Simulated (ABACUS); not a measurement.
# TaP (I4_1md) in ABACUS: reference runs

How does TaP come out in PBE? The cell is run as given and disturbed.

Everything below comes from runs of ABACUS 3.10.1. Logs are shortened: lines on timing, memory, paths and dates and some standing lists are left out, and cuts for length are marked.

## 1. The crystal as given

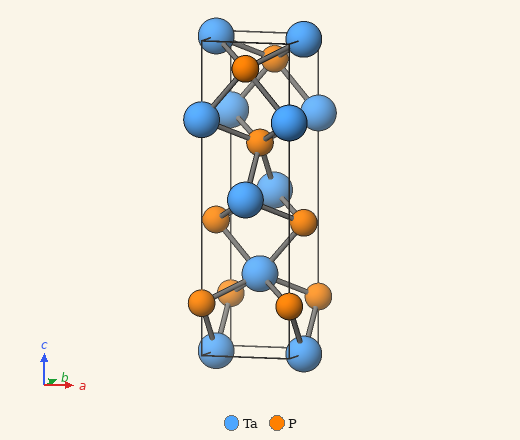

The structure, seen slightly off an axis (tantalum blue, phosphorus orange).

The cell is a database's computed one.

## 2. Single point, PBE

File INPUT:

```
INPUT_PARAMETERS
suffix              TaP
calculation         scf
basis_type          pw
pseudo_dir          ./
symmetry            1
dft_functional      pbe
ecutwfc             58
pseudo_rcut         10
nspin               1
nbands              22
ks_solver           dav
smearing_method     fd
smearing_sigma      0.00367493
scf_thr             1e-08
scf_nmax            100
mixing_type         broyden
mixing_beta         0.7
cal_force           1
cal_stress          1
out_chg             1
out_pot             2
out_elf             1
```

File STRU:

```
ATOMIC_SPECIES
Ta 180.9479 Ta.upf
P 30.9738 P.upf

LATTICE_CONSTANT
1.8897261246

LATTICE_VECTORS
-1.6624996000 1.6624996000 5.7006965200
1.6624996000 -1.6624996000 5.7006965200
1.6624996000 1.6624996000 -5.7006965200

ATOMIC_POSITIONS
Direct

Ta
0.0
2
0.7495844200 0.7495844200 0.0000000000 1 1 1
0.4995844200 0.9995844200 0.5000000000 1 1 1

P
0.0
2
0.1664175700 0.1664175700 0.0000000000 1 1 1
0.9164175700 0.4164175700 0.5000000000 1 1 1
```

File KPT:

```
K_POINTS
0
Gamma
11 11 11 0 0 0
```

Potentials or basis: PseudoDojo NC SR 0.4.1 PBE standard, plane waves.

Started as:

```bash
> OMP_NUM_THREADS=1 mpirun -np 4 abacus > log
```

running log:

```text
ABACUS v3.10.1

               Atomic-orbital Based Ab-initio Computation at UStc

 ------------------------------------------------------------------------------------

 READING GENERAL INFORMATION
                           global_out_dir = OUT.TaP/
                           global_in_card = INPUT
                               pseudo_dir = ./
                              orbital_dir =
                                    DSIZE = 4
                                    GSIZE = 1

 READING UNITCELL INFORMATION
                                    ntype = 2
                  lattice constant (Bohr) = 1.88973
              lattice constant (Angstrom) = 1

 READING ATOM TYPE 1
                               atom label = Ta
                      L=0, number of zeta = 1
                      L=1, number of zeta = 1
                      L=2, number of zeta = 1
             number of atom for this type = 2

 READING ATOM TYPE 2
                               atom label = P
                      L=0, number of zeta = 1
                      L=1, number of zeta = 1
                      L=2, number of zeta = 1
             number of atom for this type = 2

                        TOTAL ATOM NUMBER = 4
DIRECT COORDINATES
    atom                   x                   y                   z     mag                  vx                  vy                  vz
taud_Ta1            0.7495844200        0.7495844200        0.0000000000  0.0000        0.0000000000        0.0000000000        0.0000000000
taud_Ta2            0.4995844200        0.9995844200        0.5000000000  0.0000        0.0000000000        0.0000000000        0.0000000000
taud_P1            0.1664175700        0.1664175700        0.0000000000  0.0000        0.0000000000        0.0000000000        0.0000000000
taud_P2            0.9164175700        0.4164175700        0.5000000000  0.0000        0.0000000000        0.0000000000        0.0000000000

                          Volume (Bohr^3) = 425.312
                             Volume (A^3) = 63.0247

 Lattice vectors: (Cartesian coordinate: in unit of a_0)
              -1.6625             +1.6625             +5.7007
              +1.6625             -1.6625             +5.7007
              +1.6625             +1.6625             -5.7007
 Reciprocal vectors: (Cartesian coordinate: in unit of 2 pi/a_0)
                   +0           +0.300752          +0.0877086
            +0.300752                  +0          +0.0877086
            +0.300752           +0.300752                  +0
 The esolver type has been set to : ksdft_pw

                PAO radial cut off (Bohr) = 10

 Read in pseudopotential file is Ta.upf
                     pseudopotential type = NC
          exchange-correlation functional = PBE
                 nonlocal core correction = 1
                        valence electrons = 13
                                     lmax = 3
                           number of zeta = 4
                     number of projectors = 8
                           L of projector = 0
                           L of projector = 0
                           L of projector = 1
                           L of projector = 1
                           L of projector = 2
                           L of projector = 2
                           L of projector = 3
                           L of projector = 3
                PAO radial cut off (Bohr) = 10

 Read in pseudopotential file is P.upf
                     pseudopotential type = NC
          exchange-correlation functional = PBE
                 nonlocal core correction = 1
                        valence electrons = 5
                                     lmax = 2
                           number of zeta = 2
                     number of projectors = 6
                           L of projector = 0
                           L of projector = 0
                           L of projector = 1
                           L of projector = 1
                           L of projector = 2
                           L of projector = 2
     initial pseudo atomic orbital number = 28

 SETUP THE ELECTRONS NUMBER
            electron number of element Ta = 13
      total electron number of element Ta = 26
             electron number of element P = 5
       total electron number of element P = 10
            AUTOSET number of electrons:  = 36
                           occupied bands = 18
                                   NBANDS = 22
                                   NLOCAL = 36

%%%%%%%%%%%%%%%%%%%%%%%%%%%%%%%%%%%%%%%%%%%%%%%%%%%%%%%%%%%%%%%%%%%%%%%%%%%%%%%%%%%%%%%%%%%%%%%%%%%%%%%%%%
 Warning: the number of valence electrons in pseudopotential > 5 for Ta: [Xe] 4f14 5d3 6s2
 Pseudopotentials with additional electrons can yield (more) accurate outcomes, but may be less efficient.
 If you're confident that your chosen pseudopotential is appropriate, you can safely ignore this warning.
%%%%%%%%%%%%%%%%%%%%%%%%%%%%%%%%%%%%%%%%%%%%%%%%%%%%%%%%%%%%%%%%%%%%%%%%%%%%%%%%%%%%%%%%%%%%%%%%%%%%%%%%%%

[... 85 lines left out ...]
                                    ibrav = 6
                       right hand lattice = 1
(for k-lattice: )
                             BRAVAIS TYPE = 6
                     BRAVAIS LATTICE NAME = 06. Tetrogonal I (body-centered)
                                    ibrav = 6
                       right hand lattice = 1
                        ROTATION MATRICES = 16
                               nkstot_ibz = 126
K-POINTS REDUCTION ACCORDING TO SYMMETRY
     IBZ    DIRECT_X    DIRECT_Y    DIRECT_Z  WEIGHT  ibz2bz
       1  0.00000000  0.00000000  0.00000000  0.0008       0
       2 -0.09090909  0.00000000  0.09090909  0.0060       1
       3 -0.18181818  0.00000000  0.18181818  0.0060       2
       4 -0.27272727  0.00000000  0.27272727  0.0060       3
       5 -0.36363636  0.00000000  0.36363636  0.0060       4
       6 -0.45454545  0.00000000  0.45454545  0.0060       5
[... 22 lines left out ...]
      29 -0.27272727  0.36363636 -0.09090909  0.0120      40
      30 -0.27272727  0.27272727  0.00000000  0.0030      41
[... 96 further k points ...]

                               nkstot now = 126
[... K-POINTS DIRECT COORDINATES: 126 rows ...]

           k-point number in this process = 126
       minimum distributed K point number = 126
[... stars of the k points ...]

[... K-POINTS CARTESIAN COORDINATES: 126 rows ...]

[... K-POINTS DIRECT COORDINATES: 126 rows ...]

 SETUP PLANE WAVES FOR WAVE FUNCTIONS
     energy cutoff for wavefunc (unit:Ry) = 58
              fft grid for wave functions = [ 60, 60, 60 ]
                    number of plane waves = 5095
                         number of sticks = 607

 PARALLEL PW FOR WAVE FUNCTIONS
     PROC   COLUMNS(POT)             PW
        1            152           1274
        2            152           1274
        3            152           1274
        4            151           1273
 --------------- sum -------------------
        4            607           5095

 SETUP NONLOCAL PSEUDOPOTENTIALS IN PLANE WAVE BASIS
 Ta non-local projectors:
 projector 1 L=0
 projector 2 L=0
 projector 3 L=1
 projector 4 L=1
 projector 5 L=2
 projector 6 L=2
 projector 7 L=3
 projector 8 L=3
 P non-local projectors:
 projector 1 L=0
 projector 2 L=0
 projector 3 L=1
 projector 4 L=1
 projector 5 L=2
 projector 6 L=2
      TOTAL NUMBER OF NONLOCAL PROJECTORS = 100

 Init Non-Local PseudoPotential table :
 Init Non-Local-Pseudopotential done.

                                     npwx = 800

 Make real space PAO into reciprocal space.
       max mesh points in Pseudopotential = 1001
     dq(describe PAO in reciprocal space) = 0.01
                                    max q = 918

 number of pseudo atomic orbitals for Ta is 4
WARNING: norm of atomic wavefunction # 3 of atomic type Ta is 0.999937, renormalized
WARNING: norm of atomic wavefunction # 4 of atomic type Ta is 0.999865, renormalized

 number of pseudo atomic orbitals for P is 2
WARNING: norm of atomic wavefunction # 2 of atomic type P is 0.999977, renormalized

 -------------------------------------------
 SELF-CONSISTENT
 -------------------------------------------
                                 init_chg = atomic

 PW ALGORITHM --------------- ION=   1  ELEC=   1--------------------------------
 Notice: Threshold on eigenvalues was too large.
 hsover_error=0.36 > DRHO=0.129734
 Origin diag ethr = 0.01
 New diag ethr = 0.000360371

 Density error is 0.131437180499
                          Error Threshold = 0.000360371440214
----------------------------------------------------------
     Energy           Rydberg                 eV
----------------------------------------------------------
 E_KohnSham     -288.3535998634      -3923.2519969542
 E_Harris       -291.1551947568      -3961.3696509922
 E_Fermi        1.1912842262         16.2082534141
----------------------------------------------------------
[... 63 lines left out ...]
 Density error is 5.81687429321e-10
                          Error Threshold = 9.68122649753e-11
----------------------------------------------------------
     Energy           Rydberg                 eV
----------------------------------------------------------
 E_KohnSham     -288.3949421428      -3923.8144875223
 E_KS(sigma->0) -288.3947950433      -3923.8124861311
 E_Harris       -288.3950297693      -3923.8156797423
 E_band         -15.8025773179       -215.0050946096
 E_one_elec     -41.8187917340       -568.9738510582
 E_Hartree      38.0832646182        518.1493972489
 E_xc           -67.7519828814       -921.8130179861
 E_Ewald        -216.9071379465      -2951.1730129444
 E_entropy(-TS) -0.0002941990        -0.0040027825
 E_descf        0.0000000000         0.0000000000
 E_exx          0.0000000000         0.0000000000
 E_Fermi        1.1688106365         15.9024845399
----------------------------------------------------------

 charge density convergence is achieved
 final etot is -3923.8144875 eV
 EFERMI = 15.90248454 eV
The vacuum level is 8.3527143073 eV

 STATE ENERGY(eV) AND OCCUPATIONS    NSPIN == 1
 1/126 kpoint (Cartesian) = 0.0000 0.0000 0.0000 (787 pws)
       1       -52.1721     0.00150263
       2       -52.1564     0.00150263
       3       -18.8304     0.00150263
       4       -18.6790     0.00150263
       5       -18.6790     0.00150263
       6       -18.5413     0.00150263
[... 134 lines left out ...]
      21        18.4899    4.03976e-25
      22        18.7848    1.10818e-27

[... levels at 120 further k points ...]

------------------------------------------------------------------------------------------
 TOTAL-FORCE (eV/Angstrom)
------------------------------------------------------------------------------------------
                       Ta1         0.0000000000         0.0000000000        -0.0118248784
                       Ta2         0.0000000000         0.0000000000        -0.0118248784
                        P1         0.0000000000         0.0000000000         0.0118248784
                        P2         0.0000000000         0.0000000000         0.0118248784
------------------------------------------------------------------------------------------

----------------------------------------------------------------
 TOTAL-STRESS (KBAR)
----------------------------------------------------------------
        19.3015452634         0.0000000000         0.0000000000
         0.0000000000        19.3015452634        -0.0000000000
         0.0000000000         0.0000000000        12.1986741988
----------------------------------------------------------------
 TOTAL-PRESSURE: 16.933922 KBAR

 --------------------------------------------
 !FINAL_ETOT_IS -3923.8144875223078998 eV
 --------------------------------------------
```

It took 87 s on 4 MPI ranks of AMD EPYC 9R14 (Zen 4), shared host; peak memory 0.44 GiB.

Results:

```
Free energy            : -3923.8145 eV
Pressure               : 1.7 GPa
Largest force          : 0.012 eV/Å
Band gap on the k mesh : none (metal or under the smearing width)
```

Forces in eV/Å, atoms in the order of the input:
```
Ta   0.000  0.000 -0.012
Ta   0.000  0.000 -0.012
P    0.000  0.000  0.012
P    0.000  0.000  0.012
```

Stress tensor (GPa, compression positive):
```
1.93 0.00 0.00
0.00 1.93 0.00
0.00 0.00 1.22
```

The maps below are laid out on the conventional cell.

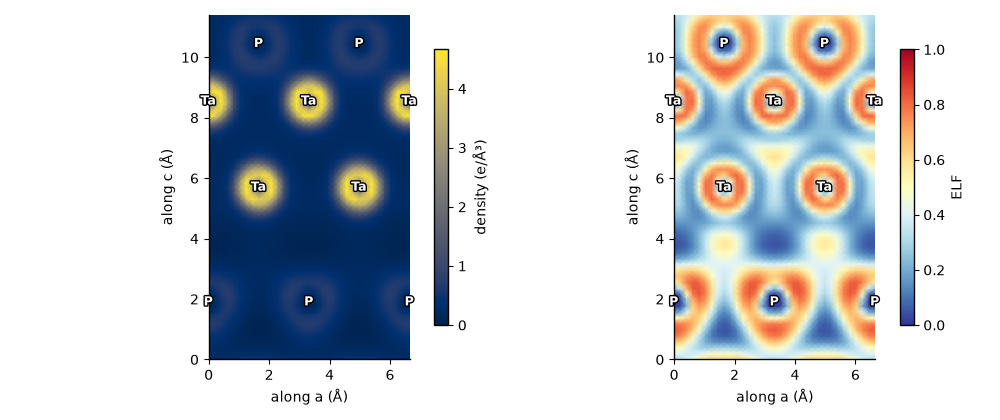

Density (left) and ELF (right) in the ac plane at y = 0.000 (fractional), which holds Ta and P. Only atoms in the plane are labelled. Both are smooth pseudo-fields of the valence electrons: close to the nuclei they are not physical.

Maxima of ELF: 0.84 beside P, off the lines to its neighbours, 0.9 Å from P; 0.82 on the P–Ta line, 0.8 Å from P; 0.59 between the atoms, 1.9 Å from Ta.

Caveat: there are fewer bands than atomic start orbitals, so a level may be missed at k points of high symmetry.

[end of part 1 of 2]
